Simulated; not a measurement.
**Run report: B17N16, nudged elastic band (part 3 of 3)**

The same run, continued: B17N16 (defect cell, 33 atoms in the cell); DFT PBE+D3(BJ), scalar-relativistic, plane waves, PAW, spin-polarised; cutoff 420 eV, 2×2×2 k-mesh, Gaussian smearing of 0.02 eV, collinear spins. The structure derives from a Materials Project entry. It belongs to a series of runs on one base structure; here: climbing-image band for the jump of B by 1.95 A.

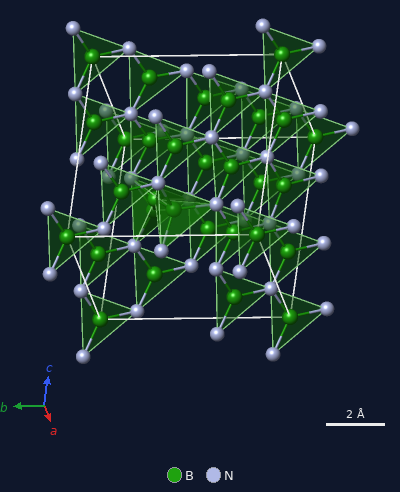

The starting structure (polyhedral view of the cell of the calculation, seen at an oblique angle; polyhedra are completed across the faces of the cell). An atom can appear more than once, as a periodic image.

**Output, continued**
```
  k-point 1 ↑: bands = ["-12.3885", "-12.0670", "-11.6429", "-11.6302", "-10.7445", "-10.6869", "-10.4727", "-10.4628", "-10.2067", "-10.1017", "-9.6011", "-9.5444", "-9.4133", "-9.3978", "-8.9835", "-8.9548", "-3.5696", "-3.2529", "-3.1781", "-3.1307", "-3.0223", "-3.0049", "-2.6045", "-2.4101", "-1.7796", "-1.4071", "-1.4049", "-1.3238", "-1.3013", "-1.2276", "-1.0168", "0.0816", "0.2073", "0.2844", "0.3466", "0.4190", "0.7160", "0.7314", "0.9451", "0.9628", "0.9838", "1.0387", "1.1849", "1.2759", "1.2999", "1.3637", "1.5024", "1.7416", "2.1797", "2.2202", "2.5557", "2.6180", "2.7882", "2.9901", "3.0445", "3.1355", "3.2216", "3.3832", "3.5129", "3.5142", "4.4942", "4.5244", "4.7364", "4.8605", "5.8326", "7.2510", "8.9792", "9.0665", "10.0083", "10.1285", "10.2304", "10.5012", "11.0624", "11.1769", "11.5817", "11.9262", "12.3602", "12.4382", "12.5996", "12.8954", "13.7242", "13.7533", "14.2882", "14.3854", "14.9856", "15.1256", "15.1876", "15.5319", "15.7447", "15.9730", "16.0615", "16.1341", "16.3168", "16.3588", "16.4362", "16.5343", "16.5568", "16.7884", "16.7920"]
  k-point 2 ↑: bands = ["-12.3835", "-12.0757", "-11.6656", "-11.6061", "-10.7477", "-10.6671", "-10.4982", "-10.4465", "-10.1782", "-10.1344", "-9.5890", "-9.5564", "-9.4202", "-9.4021", "-8.9858", "-8.9427", "-3.4635", "-3.2983", "-3.2011", "-3.1484", "-3.0632", "-2.9933", "-2.6515", "-2.4252", "-1.6588", "-1.4319", "-1.3864", "-1.3415", "-1.3117", "-1.2372", "-1.0018", "0.0330", "0.2319", "0.2753", "0.3446", "0.4059", "0.7018", "0.8291", "0.9207", "0.9557", "0.9718", "1.0205", "1.2047", "1.2636", "1.3075", "1.3825", "1.4835", "1.7261", "2.1903", "2.2337", "2.4970", "2.6018", "2.7488", "2.9892", "3.1302", "3.1931", "3.2372", "3.3875", "3.4602", "3.5302", "4.4909", "4.5334", "4.6936", "4.8804", "5.8042", "7.2702", "8.8058", "9.2403", "9.9428", "10.1032", "10.3833", "10.6114", "10.8429", "11.1089", "11.6606", "11.9490", "12.3147", "12.4570", "12.6232", "13.1655", "13.4821", "13.8538", "14.2328", "14.4241", "14.8407", "15.1623", "15.2086", "15.4461", "15.7398", "15.9994", "16.0864", "16.1526", "16.1834", "16.3141", "16.3669", "16.5149", "16.6475", "16.7731", "16.8451"]
  k-point 3 ↓: bands = ["-12.3562", "-12.0542", "-11.6465", "-11.5869", "-10.7255", "-10.6471", "-10.4763", "-10.4278", "-10.1553", "-10.1202", "-9.5625", "-9.5335", "-9.4046", "-9.3871", "-8.9659", "-8.9254", "-3.3813", "-3.2691", "-3.1921", "-3.1319", "-3.0464", "-2.9824", "-2.6218", "-2.4123", "-1.5645", "-1.4151", "-1.3661", "-1.3249", "-1.2949", "-1.2222", "-0.9158", "0.1011", "0.2504", "0.3004", "0.3578", "0.4467", "0.7397", "0.8697", "0.9324", "0.9732", "0.9861", "1.0431", "1.2352", "1.3046", "1.3349", "1.4058", "1.5034", "1.7890", "2.2077", "2.2500", "2.5285", "2.6216", "2.8031", "3.0320", "3.1724", "3.2230", "3.2779", "3.4360", "3.5139", "3.5621", "4.5290", "4.5812", "4.7409", "4.9226", "6.1480", "8.2610", "8.9797", "9.4384", "9.9713", "10.1461", "10.4185", "10.6631", "10.9017", "11.2844", "11.7194", "12.0130", "12.3659", "12.4833", "12.6692", "13.2536", "13.5491", "13.9196", "14.3377", "14.4978", "14.8856", "15.1991", "15.2614", "15.5046", "15.7850", "16.0395", "16.1225", "16.1907", "16.2356", "16.3429", "16.4094", "16.5441", "16.6819", "16.7979", "16.8709"]
this run last wrote the band of iteration 9 to [file]
--- NEB band (5 images, 9 band iterations, 303 SCF iterations, 50 more in tests of the images' electronic states and relaxations of end points) ---
  forward barrier  = 1.183632 eV
  backward barrier = 1.183631 eV
  lagrangian_above_aufbau_ev (what the smearing adds, to first order; not taken off the barriers): saddle image -0.000000 eV, end points -0.000000 and -0.000000 eV
  climbing image's point = of an order that was not read
  energies are F+E_penalty+E_count in eV, relative to image 0
  image     s (Å)  Δ vs image 0  max|band force component| (eV/Å)     M (μB)  M_abs (μB)
      0    0.0000      0.000000                                 —    +1.0000      1.0558
      1    0.7239      0.495559                          3.845e-2    +1.0000      1.0493
  *   2    1.4479      1.183632                          2.168e-2    +1.0000      1.0827
      3    2.1719      0.495558                          3.361e-2    +1.0000      1.0493
      4    2.8957      0.000001                                 —    +1.0000      1.0558
  climbing-image geometry (image 2):
  cell:  # Å, volume = 286.7426 Å³
    - [-5.0122276282, 2.8938109704, 3.2948837601]
    - [0.0, -5.7876219408, 3.29488376]
    - [5.0122276282, 2.8938109704, 3.2948837601]
  atoms:
    - { symbol: B, position: [0.24692184248648907, 0.7465286443304324, 0.9952500201186846] }
    - { symbol: B, position: [0.4953862511819, 0.4953863124849347, 0.9951681125466857] }
    - { symbol: B, position: [0.7465287917081557, 0.24692209649899732, 0.9952502297431468] }
    - { symbol: B, position: [1.0059140807754583, 0.7558169030609623, 0.2515010038506892] }
    - { symbol: B, position: [1.0022921826302997, 1.0022922122755036, 0.999441837223139] }
    - { symbol: B, position: [0.22334477363983213, 0.4729764801732508, 0.22336466772624036] }
    - { symbol: B, position: [0.47297650051000917, 0.22334496368267848, 0.2233647954410044] }
    - { symbol: B, position: [0.7643804681072858, 0.7643804459315573, 0.5044722740834413] }
    - { symbol: B, position: [0.7558169206496481, 1.0059142183167973, 0.25150107762080615] }
    - { symbol: B, position: [1.0056844788286503, 0.5031860368477896, 0.5026240310269281] }
    - { symbol: B, position: [0.2259117837419078, 0.22591185805769004, 0.47468022132828447] }
    - { symbol: B, position: [0.5191280777329108, 0.770254891317014, 0.7710603689212773] }
    - { symbol: B, position: [0.503185924902191, 1.0056844829218496, 0.5026239633655548] }
    - { symbol: B, position: [0.7702550068345753, 0.5191282856885815, 0.7710605547474334] }
    - { symbol: B, position: [1.00120359446529, 0.2507979437500773, 0.7491195212517756] }
    - { symbol: B, position: [0.2507977822856217, 1.0012035125953636, 0.7491193811579507] }
    - { symbol: N, position: [0.5753602170725833, 0.07527107486743931, 0.32412813761226966] }
    - { symbol: N, position: [0.8565219645217359, 0.8565219076481791, 0.34605036192593525] }
    - { symbol: N, position: [0.07527095975187742, 0.5753600717282632, 0.32412800676948006] }
    - { symbol: N, position: [0.3266537875542659, 0.07715437810691392, 0.5747056642025978] }
    - { symbol: N, position: [0.28003625669039706, 0.2800362273473848, 0.2816363624529471] }
    - { symbol: N, position: [0.6094886317332926, 0.8638881694231757, 0.611490535923141] }
    - { symbol: N, position: [0.8638883489865201, 0.6094887246705251, 0.6114906571718874] }
    - { symbol: N, position: [0.0821859874247716, 0.08218596121888364, 0.8295090530297382] }
    - { symbol: N, position: [0.07715440465019513, 0.32665377069171664, 0.5747057028305725] }
    - { symbol: N, position: [0.34002267060433145, 0.8402265370604848, 0.8390578532743675] }
    - { symbol: N, position: [0.6044336750951503, 0.6044336598020491, 0.8583781009893101] }
    - { symbol: N, position: [0.8318149680690928, 0.0826173724642279, 0.07895879650488458] }
    - { symbol: N, position: [0.8402268504974539, 0.34002290609758634, 0.8390581409978608] }
    - { symbol: N, position: [0.0826171899194923, 0.8318147495003576, 0.07895858619053142] }
    - { symbol: N, position: [0.31642794623941406, 0.5665794662915639, 0.06557407810553101] }
    - { symbol: N, position: [0.566579662916099, 0.31642807148489244, 0.06557423590489175] }
    - { symbol: B, position: [0.5605212044431049, 0.5605208503128801, 0.4486890286610151] }
```

**The last band as extended XYZ (Å, eV, eV/Å)**
```
33
Lattice="-5.0122 2.8938 3.2949 0.0000 -5.7876 3.2949 5.0122 2.8938 3.2949" Properties=species:S:1:pos:R:3:forces:R:3 image=0 energy=-8833.27126
B     3.7605   -0.7156    6.5078    0.0003   0.0059  -0.0035
B     2.5113    1.4427    6.4825    0.0131  -0.0088   0.0099
B     1.2559    3.6151    6.5895   -0.0047   0.0056   0.0024
B    -3.7716   -0.7124    6.5763   -0.0047   0.0025   0.0064
B    -0.0047    0.0049    9.9022    0.0030   0.0004  -0.0044
B    -0.0188   -1.4379    3.5369    0.0039   0.0010  -0.0017
B    -1.2473    0.7204    3.1903    0.0155  -0.0077   0.0094
B    -1.3145   -0.6886    6.5121   -0.0172   0.0096   0.0115
B    -2.5244   -2.8908    6.6145   -0.0016  -0.0015  -0.0090
B    -2.5224    1.4515    6.5756   -0.0051  -0.0005   0.0056
B     1.2466    0.7174    3.2155   -0.0095  -0.0014  -0.0021
B     1.3117   -0.6988    6.6522   -0.0010   0.0015  -0.0088
B     0.0077   -2.9574    6.6530    0.0005  -0.0045  -0.0033
B    -0.0122    1.4603    6.6124    0.0000   0.0040  -0.0062
B    -1.2600    3.6182    6.6071    0.0013  -0.0004  -0.0098
B     2.5145   -2.8991    6.5949   -0.0001  -0.0015  -0.0017
N    -1.2583    2.1758    3.2758    0.0092  -0.0011   0.0007
N    -2.5363   -1.4560    6.6390    0.0020  -0.0009  -0.0045
N     1.2655   -2.1781    3.2362    0.0077  -0.0041  -0.0032
N     1.2605    2.1676    3.2956   -0.0041   0.0019   0.0030
N     0.0009    0.0313    3.1240   -0.0101   0.0172  -0.0034
N     0.0172   -1.4570    6.6856    0.0051  -0.0078   0.0005
N    -1.2607    0.7534    6.6368    0.0013  -0.0022  -0.0043
N     3.7575    2.1710    3.2871   -0.0058  -0.0017   0.0065
N     2.5021    0.0063    3.2807    0.0023  -0.0035   0.0042
N     2.5117   -1.4528    6.5891   -0.0045   0.0052   0.0034
N     1.2454    0.7247    6.5690    0.0071  -0.0101   0.0000
N    -3.7639    2.1681    3.2980   -0.0005   0.0045   0.0019
N    -0.0008    2.8982    6.5914   -0.0073  -0.0023   0.0035
N    -0.0080   -4.3410    3.2810    0.0049   0.0016   0.0004
N    -1.2804   -2.1878    3.1182   -0.0178   0.0015   0.0050
N    -2.5069    0.0000    3.2238    0.0028  -0.0015  -0.0061
B    -0.2833   -1.2874    5.2218    0.0141  -0.0009  -0.0022
33
Lattice="-5.0122 2.8938 3.2949 0.0000 -5.7876 3.2949 5.0122 2.8938 3.2949" Properties=species:S:1:pos:R:3:forces:R:3 image=1 energy=-8832.77570
B     3.7583   -0.7228    6.5541   -0.0023   0.0400  -0.0007
B     2.5057    1.4420    6.5272   -0.0231   0.0133  -0.0439
B     1.2545    3.6087    6.5677    0.0027   0.0213   0.0313
B    -3.7797   -0.7197    6.6263   -0.0148   0.0626  -0.0208
B    -0.0084   -0.0059    9.9054   -0.0035   0.0287   0.0179
B    -0.0135   -1.3849    3.3540   -0.0467   0.1832   0.7659
B    -1.2448    0.7231    3.0303   -0.0023   0.0226   0.0038
B    -1.3184   -0.6907    6.6519   -0.0566   0.2182  -0.1470
B    -2.5232   -2.9007    6.6142   -0.0161   0.0369  -0.0542
B    -2.5242    1.4525    6.6439   -0.0089   0.0332   0.0424
B     1.2432    0.7216    3.0570   -0.0288   0.0274   0.0158
B     1.2922   -0.7144    6.7427    0.0558   0.0724  -0.1183
B    -0.0010   -2.9356    6.5865   -0.0046  -0.0449  -0.1003
B    -0.0127    1.4591    6.7707   -0.0594   0.0276  -0.0442
B    -1.2646    3.6124    6.6038   -0.0176   0.0255   0.0276
B     2.5065   -2.9034    6.5850    0.0053   0.0209  -0.0209
N    -1.2588    2.1710    3.2040   -0.0150   0.0398  -0.0216
N    -2.5437   -1.4649    6.7323    0.0088   0.0554  -0.1088
N     1.2546   -2.1747    3.2560   -0.0054   0.0308   0.1100
N     1.2497    2.1687    3.2153   -0.0042   0.0490  -0.0231
N     0.0048    0.0337    2.8215   -0.0257   0.0727   0.1395
N     0.0047   -1.4504    6.6971   -0.0169   0.0726  -0.4299
N    -1.2716    0.7580    6.8599   -0.0325   0.0581  -0.0171
N     3.7513    2.1628    3.2715   -0.0038   0.0257  -0.0079
N     2.4927    0.0019    3.2396   -0.0240   0.0369   0.0376
N     2.5072   -1.4551    6.6487    0.0000   0.0285  -0.0118
N     1.2493    0.7243    6.7256   -0.0635  -0.0056  -0.2143
N    -3.7661    2.1591    3.2690    0.0107   0.0340  -0.0084
N    -0.0030    2.8921    6.6503   -0.0103   0.0317  -0.0099
N    -0.0117   -4.3475    3.2812    0.0034   0.0417   0.0216
N    -1.2740   -2.1836    3.1561   -0.0535   0.0046   0.0843
N    -2.5054   -0.0049    3.1497    0.0017   0.0172   0.0641
B    -0.3717   -0.8908    5.1776    0.4513  -1.3822   0.0413
33
Lattice="-5.0122 2.8938 3.2949 0.0000 -5.7876 3.2949 5.0122 2.8938 3.2949" Properties=species:S:1:pos:R:3:forces:R:3 image=2 energy=-8832.08763
B     3.7508   -0.7260    6.5525    0.0023   0.0047  -0.0038
B     2.5050    1.4463    6.5434    0.0105   0.0061  -0.0063
B     1.2466    3.6113    6.5525    0.0052  -0.0004  -0.0038
B    -3.7813   -0.7357    6.6334   -0.0166   0.0124  -0.0129
B    -0.0143   -0.0082    9.8979    0.0016   0.0010  -0.0002
B     0.0001   -1.4447    3.0303   -0.0015   0.0091   0.0015
B    -1.2511    0.7224    3.0303    0.0071  -0.0059   0.0015
B    -1.3027   -0.7521    6.6993   -0.0176  -0.0102  -0.0217
B    -2.5277   -2.9069    6.6334    0.0024  -0.0205  -0.0129
B    -2.5215    1.4525    6.6276   -0.0053   0.0011   0.0060
B     1.2469    0.7199    3.0527   -0.0178  -0.0103   0.0008
B     1.2627   -0.7244    6.7889   -0.0001   0.0017   0.0047
B    -0.0028   -2.9099    6.6276   -0.0017  -0.0052   0.0060
B     0.0040    1.4558    6.7889    0.0014  -0.0009   0.0047
B    -1.2635    3.6136    6.5935    0.0063   0.0076   0.0041
B     2.4977   -2.9010    6.5935    0.0098   0.0017   0.0041
N    -1.2592    2.1673    3.2117    0.0042   0.0096  -0.0013
N    -2.5586   -1.4772    6.7845    0.0017   0.0010   0.0193
N     1.2473   -2.1742    3.2117    0.0104  -0.0012  -0.0013
N     1.2433    2.1618    3.2241   -0.0136  -0.0063  -0.0033
N     0.0080    0.0046    2.7733    0.0043   0.0025   0.0188
N     0.0100   -1.4666    6.8694    0.0084   0.0128  -0.0068
N    -1.2651    0.7420    6.8694    0.0153   0.0009  -0.0068
N     3.7458    2.1626    3.2747   -0.0085  -0.0049  -0.0016
N     2.4938   -0.0042    3.2241   -0.0122  -0.0087  -0.0033
N     2.5013   -1.4509    6.6534   -0.0081  -0.0008  -0.0026
N     1.2728    0.7349    6.8113    0.0030   0.0017  -0.0005
N    -3.7735    2.1574    3.2731    0.0161  -0.0001   0.0028
N    -0.0059    2.8916    6.6534   -0.0048  -0.0067  -0.0026
N    -0.0183   -4.3467    3.2731    0.0080   0.0140   0.0028
N    -1.2573   -2.1737    3.1255   -0.0015   0.0046   0.0012
N    -2.5112   -0.0020    3.1255    0.0033  -0.0036   0.0012
B    -0.5605   -0.3236    5.1721   -0.0120  -0.0069   0.0121
33
Lattice="-5.0122 2.8938 3.2949 0.0000 -5.7876 3.2949 5.0122 2.8938 3.2949" Properties=species:S:1:pos:R:3:forces:R:3 image=3 energy=-8832.77570
B     3.7524   -0.7179    6.5677    0.0198  -0.0084   0.0313
B     2.5017    1.4490    6.5272    0.0000  -0.0267  -0.0439
B     1.2532    3.6161    6.5541    0.0335  -0.0220  -0.0007
B    -3.7737   -0.7348    6.6142    0.0239  -0.0324  -0.0542
B    -0.0093   -0.0044    9.9054    0.0231  -0.0173   0.0179
B     0.0039   -1.4396    3.0303    0.0184  -0.0133   0.0038
B    -1.2061    0.6807    3.3540    0.1353  -0.1321   0.7659
B    -1.2574   -0.7964    6.6519    0.1607  -0.1582  -0.1470
B    -2.5131   -2.9135    6.6263    0.0468  -0.0441  -0.0208
B    -2.5428    1.4670    6.5865   -0.0412   0.0184  -0.1003
B     1.2466    0.7158    3.0570    0.0094  -0.0386   0.0158
B     1.2573   -0.7405    6.7707   -0.0058  -0.0653  -0.0442
B    -0.0042   -2.9123    6.6439    0.0243  -0.0243   0.0424
B     0.0274    1.4762    6.7427    0.0906   0.0121  -0.1183
B    -1.2611    3.6224    6.5850    0.0207  -0.0058  -0.0209
B     2.4961   -2.9014    6.6038    0.0133  -0.0280   0.0276
N    -1.2560    2.1738    3.2560    0.0240  -0.0201   0.1100
N    -2.5405   -1.4704    6.7323    0.0524  -0.0201  -0.1088
N     1.2507   -2.1757    3.2040    0.0269  -0.0329  -0.0216
N     1.2480    2.1578    3.2396    0.0200  -0.0392   0.0376
N     0.0316   -0.0127    2.8215    0.0501  -0.0586   0.1395
N     0.0207   -1.4803    6.8599    0.0340  -0.0572  -0.0171
N    -1.2537    0.7293    6.6971    0.0544  -0.0509  -0.4299
N     3.7487    2.1673    3.2715    0.0203  -0.0162  -0.0079
N     2.5030   -0.0020    3.2153    0.0403  -0.0282  -0.0231
N     2.5031   -1.4486    6.6503    0.0223  -0.0247  -0.0099
N     1.2519    0.7198    6.7256   -0.0366  -0.0522  -0.2143
N    -3.7709    2.1636    3.2812    0.0378  -0.0179   0.0216
N    -0.0065    2.8988    6.6487    0.0247  -0.0143  -0.0118
N    -0.0133   -4.3411    3.2690    0.0348  -0.0078  -0.0084
N    -1.2569   -2.1673    3.1497    0.0157  -0.0072   0.0641
N    -2.5280   -0.0116    3.1561   -0.0228  -0.0486   0.0843
B    -0.9573    0.1235    5.1776   -0.9714   1.0820   0.0413
33
Lattice="-5.0122 2.8938 3.2949 0.0000 -5.7876 3.2949 5.0122 2.8938 3.2949" Properties=species:S:1:pos:R:3:forces:R:3 image=4 energy=-8833.27126
B     3.7587   -0.7199    6.5895    0.0025  -0.0070   0.0024
B     2.5050    1.4535    6.4825   -0.0010   0.0157   0.0099
B     1.2606    3.6145    6.5078    0.0052  -0.0027  -0.0035
B    -3.7657   -0.7408    6.6145   -0.0021  -0.0007  -0.0090
B     0.0019   -0.0066    9.9022    0.0019   0.0024  -0.0044
B     0.0002   -1.4404    3.1903    0.0011   0.0173   0.0094
B    -1.2546    0.7027    3.5369    0.0028   0.0029  -0.0017
B    -1.2536   -0.7940    6.5121   -0.0002  -0.0197   0.0115
B    -2.5028   -2.9101    6.5763   -0.0002  -0.0054   0.0064
B    -2.5573    1.4853    6.6530   -0.0037   0.0027  -0.0033
B     1.2446    0.7209    3.2155   -0.0059  -0.0075  -0.0021
B     1.2586   -0.7407    6.6124    0.0035  -0.0021  -0.0062
B    -0.0042   -2.9102    6.5756   -0.0030  -0.0042   0.0056
B     0.0507    1.4854    6.6522    0.0008  -0.0016  -0.0088
B    -1.2535    3.6272    6.5949   -0.0013   0.0007  -0.0017
B     2.5034   -2.9003    6.6071    0.0003   0.0013  -0.0098
N    -1.2535    2.1850    3.2362    0.0003   0.0087  -0.0032
N    -2.5291   -1.4685    6.6390    0.0001   0.0022  -0.0045
N     1.2551   -2.1776    3.2758    0.0037   0.0086   0.0007
N     1.2565    2.1637    3.2807   -0.0019   0.0038   0.0042
N     0.0276   -0.0148    3.1240    0.0098  -0.0174  -0.0034
N     0.0221   -1.4685    6.6368   -0.0013   0.0022  -0.0043
N    -1.2532    0.7434    6.6856   -0.0043   0.0083   0.0005
N     3.7588    2.1686    3.2871   -0.0043  -0.0042   0.0065
N     2.5075    0.0078    3.2956   -0.0004  -0.0045   0.0030
N     2.5095   -1.4498    6.5914   -0.0057  -0.0052   0.0035
N     1.2503    0.7162    6.5690   -0.0052   0.0112   0.0000
N    -3.7634    2.1635    3.2810    0.0038   0.0034   0.0004
N    -0.0023    2.9016    6.5891    0.0023  -0.0065   0.0034
N    -0.0043   -4.3437    3.2980    0.0036  -0.0027   0.0019
N    -1.2535   -2.1711    3.2238    0.0001   0.0032  -0.0061
N    -2.5349   -0.0149    3.1182   -0.0077  -0.0162   0.0050
B    -1.2565    0.3984    5.2218    0.0063   0.0127  -0.0022
```

**Results in brief**

```tsv
quantity	value
outcome	converged
barrier, forward	1.184 eV
barrier, backward	1.184 eV
electrons treated	131
wall time	3.8 min (CPU time 13 min)
peak memory	1.8 GiB
```

The order of the saddle point was not checked.

Hardware used: 4 threads of Intel Xeon 6975P-C (Granite Rapids). The host was shared with other jobs. The program was a development build.
